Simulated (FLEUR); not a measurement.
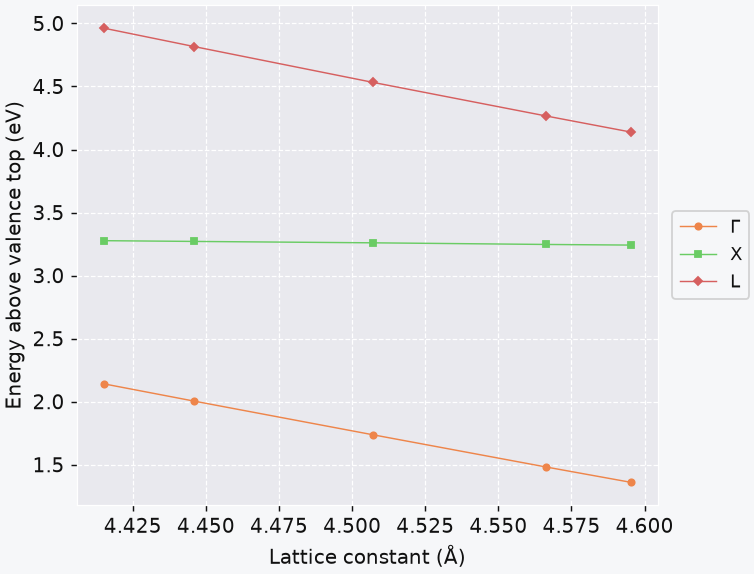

Lowest conduction level at each named k point, counted from the valence-band top at Γ.

System: zincblende GaN, space group F-43m (No. 216), 2 atoms in the primitive cell. The cell is scaled uniformly. FLEUR MaX-R8.1 (later development tree); LDA, all-electron, no spin polarisation, no spin-orbit coupling, 10×10×10 k mesh, Fermi-Dirac smearing of 0.05 eV.

### How does each level move from a = 4.415 Å to a = 4.595 Å?

Γ falls by 0.78 eV, X falls by 0.04 eV and L falls by 0.82 eV.

### What are the deformation potentials dE/d ln V?

Straight lines against ln V have slopes of −6.5 eV at Γ, −0.3 eV at X and −6.9 eV at L.

### Which of these conduction levels is lowest, and does that change?

The lowest is the one at Γ, over the whole range, so among these points the gap stays direct.

The values:
| cell | Γ (eV) | X (eV) | L (eV) |
| --- | --- | --- | --- |
| a = 4.415 Å | 2.14 | 3.28 | 4.96 |
| a = 4.446 Å | 2.00 | 3.27 | 4.82 |
| a = 4.507 Å | 1.74 | 3.26 | 4.53 |
| a = 4.566 Å | 1.48 | 3.25 | 4.27 |
| a = 4.595 Å | 1.36 | 3.24 | 4.14 |

LDA, GGA and most meta-GGA functionals understate gaps. The usual form of GaN is wurtzite.

Timing: 5 timed runs behind this (LDA equation of state; inputs of 2 atoms) took 1.9 to 2.2 min of wall time each (median 2.1 min), on one thread of Intel Xeon at 2.5 GHz (Skylake/Cascade Lake). Launch command: `inpgen -f crystal.txt -profile fastHighL; fleur_MPI`. The hosts were shared with other jobs, which can slow a run.
